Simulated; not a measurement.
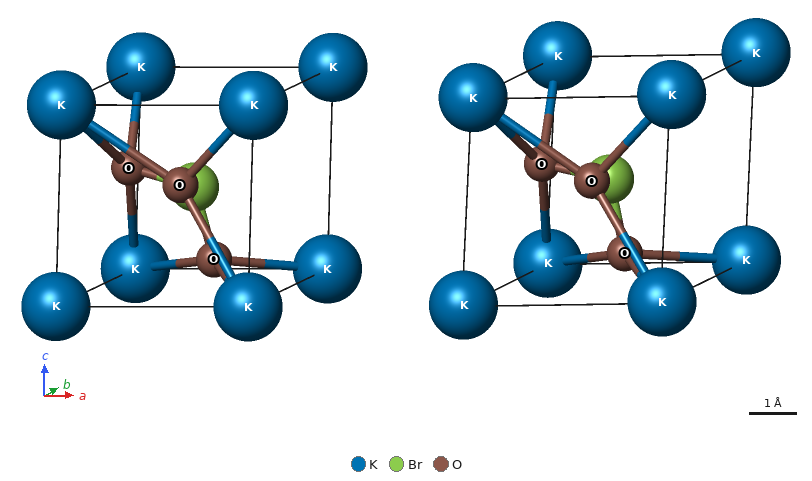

Two geometries of a crystal of KBrO$_{3}$ (set up in R3m) (coarse preliminary run), drawn at one scale. One is the start of a relaxation, the other its converged end. A ball-and-stick model of the cell of the calculation, seen slightly off an axis.

These are results of an electronic-structure code, DFT PBE, scalar-relativistic, plane waves, PAW, not measurements. (plane-wave cutoff 420 eV; k-point mesh 6 × 6 × 6; occupations gaussian; smearing width 0.1 eV; no spin polarisation; cell and atoms relaxed; force threshold 0.05 eV/Å; at most 80 steps)

### Which geometry has the lower energy?

The right one is the relaxed one. The largest moves relative to the cell, 0.065 Å, are those of O atoms. By element the largest moves are O 0.065 Å, K 0.048 Å, Br 0.041 Å. Cell: a = b = c 4.403 → 4.530 Å (+2.9 %), α 86.0° → 84.3°, β 86.0° → 84.3°, γ 86.0° → 84.3°. Volume +8.1 %. Near-neighbour distances that change, for instance: K–O 2.708 → 2.898 Å, K–O 3.105 → 3.135 Å. Among the angles between lasting bonds that change: K–O–Br 113.9° → 108.8°, O–Br–O 108.6° → 104.6°. The space group stays R3m (No. 160). The energy falls by 0.195 eV per cell of the calculation in 4 accepted moves (6 points after the start). Largest force component: 2.1 eV/Å at the start, 0.03 eV/Å at the end. Pressure: 3.03 GPa at the start and 0.15 GPa at the end. The SCF was repeated twice at an unchanged geometry on a basis and grid sized afresh for the cell, which shifted the energy by 22.8 meV per cell of the calculation at most.

Cost: the PBE cell relaxation behind this (5 atoms in its input) needed 50 s of wall time on one thread of Intel Xeon Platinum 8259CL (Skylake/Cascade Lake). Launch command: `dft run input.yaml --threads 1 --pin off --max-ram 2560MiB --backend cpu --events-out ev --progress --plain --runs-dir out`. The host was shared, so the time is rough. The program was a development build.
